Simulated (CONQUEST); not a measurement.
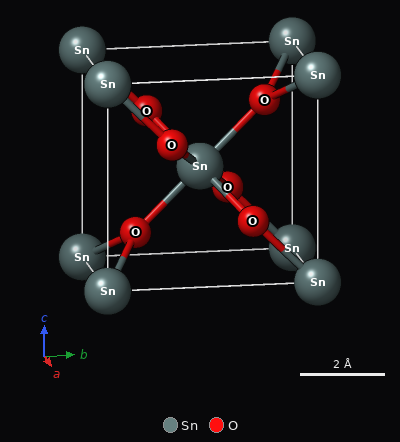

*The input geometry (ball-and-stick view of the cell of the calculation, seen slightly off an axis).*

Near neighbours in the crystal (not all of them lie inside the picture): Sn has 6 O at 2.21 to 2.22 Å; O has 3 Sn at 2.21 to 2.22 Å.

## Run report: SnO$_{2}$, band-structure run

- system: SnO$_{2}$ (6 atoms in the cell)
- method: Kohn-Sham DFT of a periodic cell, PBE with D2, PseudoDojo NC LDA, spin-polarised (CONQUEST 1.3)

The structure derives from an entry of the Crystallography Open Database. The geometry was changed: volume scaled by 1.25.

Log
```
Simulation cell dimensions:     3.4326 A  x     5.1039 A  x     5.1039 A

      Atomic coordinates (A )
         Atom         X         Y         Z  Species
            1    3.2433    4.8224    4.8224        1
            2    0.0000    0.0000    0.0000        2
            3    3.2433    1.8605    1.8605        3
            4    0.0000    6.6829    2.9619        3
            5    3.2433    7.7844    7.7844        3
            6    0.0000    2.9619    6.6829        3
    Using
        This calculation includes non-local pseudopotentials,
         with a maximum core radius of      7.49378415

    Job title: SnO2
    Job to be run: static calculation

    Ground state search:
      Support functions represented with PAO basis
      1:1 PAO to SF mapping
      Spin-polarised electrons; population difference free
      Solving for the K matrix using diagonalisation
      Using Fermi-Dirac smearing

    Integration grid size:     32 x   48 x   48

    Integration grid spacing:  0.107 A  x 0.106 A  x 0.106 A

    Number of species:  3
    --------------------------------------------------------
    |   #  mass (au)  Charge (e)  SF Rad (A )  NSF  Label  |
    --------------------------------------------------------
    |   1    118.710      14.000        4.076    9  Sn_1   |
    |   2    118.710      14.000        4.076    9  Sn_2   |
    |   3     16.000       6.000        2.682    4  O      |
    --------------------------------------------------------

    The functional used will be GGA PBE96

           radial cut-off to be used is taken to be max PAO cut-off radius for this species:    7.493784

           greatest ang. mom. for making density from PAOs:  2

           radial cut-off to be used is taken to be max PAO cut-off radius for this species:    7.493784

           greatest ang. mom. for making density from PAOs:  2

           radial cut-off to be used is taken to be max PAO cut-off radius for this species:    4.856058

           greatest ang. mom. for making density from PAOs:  1
    Minimum blocs/proc is     1152. Maximum blocs/proc is     1152
    set_atom_dens: In set_atomic_density, electrons (spin=1):      26.000000000000
    set_atom_dens: In set_atomic_density, electrons (spin=2):      26.000000000000
 matrix_size & matrix_size_padH =           34          34

    Screened ion int: energy:    -171.338518336586 Ha

          Harris-Foulkes Energy            :      -223.823977090239055 Ha
          GroundState Energy (E-(1/2)TS)   :      -223.823984060945492 Ha
          Free Energy (E-TS)               :      -223.823991031651957 Ha
          DFT Total Energy                 :      -223.767763492222628 Ha
          Total number of electrons        :        52.000012736806767
          Number of electrons spin up      :        26.000006368403429
          Number of electrons spin down    :        26.000006368403337
          Spin polarisation (NeUP - NeDN)  :         0.000000000000092
      | Number of electrons (u/d)=        26.000006       26.000006
      |* band energy as 2Tr[K.H] =       -34.801421945474104 Ha
      |  screened ion-ion energy =      -171.338518336586191 Ha
      |  Ha correction           =        -0.721424840494837 Ha
      |  XC correction           =       -16.912121560343657 Ha
      | GS Energy as E-(1/2)TS   =      -223.823984060945492 Ha
      | Free Energy as E-TS      =      -223.823991031651957 Ha
      |* Harris-Foulkes energy   =      -223.823977090239055 Ha
      |* DFT total energy        =      -223.767763492222628 Ha
      |  estimated accuracy      =        -0.056213598016427 Ha
    get_E_and_F: Change in energy during last step of electronic optimisation:  0.00000E+00

    BIBLIOGRAPHY: Please consider citing the following references in the conquest.bib file

    CONQUEST:         Bowler2002pt, Miyazaki2004, Nakata2020
    Basis:            Bowler2019
    DM:               Bowler:2006xr
    Pseudopotentials: Hamann2013, Bowler2019
    XC functional:    Perdew1996

    Warnings written to file Conquest_warnings; please check
```

The run was set up as follows.

Input
```
IO.Title SnO2
IO.Coordinates coords.dat
IO.FractionalAtomicCoords T
IO.Iprint 2
IO.Iprint_init 1
General.NumberOfSpecies 3
General.PseudopotentialType hamann
General.DistanceUnits A
General.FunctionalType 101
General.DifferentFunctional T
General.DFT_D2 T
AtomMove.TypeOfRun static
AtomMove.FullStress T
Grid.GridCutoff 120
DM.SolutionMethod diagon
Diag.MPMesh F
Diag.kT 0.00036749
minE.SCTolerance 1e-6
SC.MaxIters 100
Spin.SpinPolarised T
Spin.FixSpin F
SC.LinearMixingFactor 0.1
SC.MaxPulay 8
SC.WaveDependentMetric T
minE.SelfConsistent F
General.LoadRho T
Diag.KspaceLines T
Diag.NumKptLines 9
Diag.NumKpts 10
IO.writeDOS T
%block ChemicalSpeciesLabel
1 118.710 Sn_1
2 118.710 Sn_2
3 16.000 O
%endblock
%block Sn_1
Atom.SpinNeUp 7.2500
Atom.SpinNeDn 6.7500
%endblock
%block Sn_2
Atom.SpinNeUp 6.7500
Atom.SpinNeDn 7.2500
%endblock
%block O
Atom.SpinNeUp 3.0000
Atom.SpinNeDn 3.0000
%endblock
%block Diag.KpointLines
0.000000 0.000000 0.000000
0.000000 0.000000 0.500000
0.000000 0.000000 0.500000
0.000000 0.500000 0.500000
0.000000 0.500000 0.500000
0.000000 0.000000 0.000000
0.000000 0.000000 0.000000
0.500000 0.000000 0.000000
0.500000 0.000000 0.000000
0.500000 0.000000 0.500000
0.500000 0.000000 0.500000
0.500000 0.500000 0.500000
0.500000 0.500000 0.500000
0.500000 0.000000 0.000000
0.000000 0.000000 0.500000
0.500000 0.000000 0.500000
0.000000 0.500000 0.500000
0.500000 0.500000 0.500000
%endblock
```

Command:
```bash
Conquest (self-consistent run, then this one in the same folder)
```

Summary

```csv
quantity,value
outcome,converged
space group (tolerance 0.01 Å),P4₂/mnm (136)
electrons treated,52
Fermi energy of the self-consistent step,−5.660 eV
gap on the band path,0.00 eV
net moment of the cell,0.00 μB
hardware,"1 thread of AMD EPYC (Zen 5), 16 GiB of memory available, shared host"
wall time,3.2 s
peak memory,0.22 GiB
```

Settings noted for this run: SC.LinearMixingFactor set to 0.1; SC.WaveDependentMetric set to T. Further notes kept with the run: read_and_write: Functional in input file differs to pseudopotential but proceeding: 101 -1012. Points of doubt noted for this run: output prints bohr positions as angstrom; potential of other functional; small atomic basis.
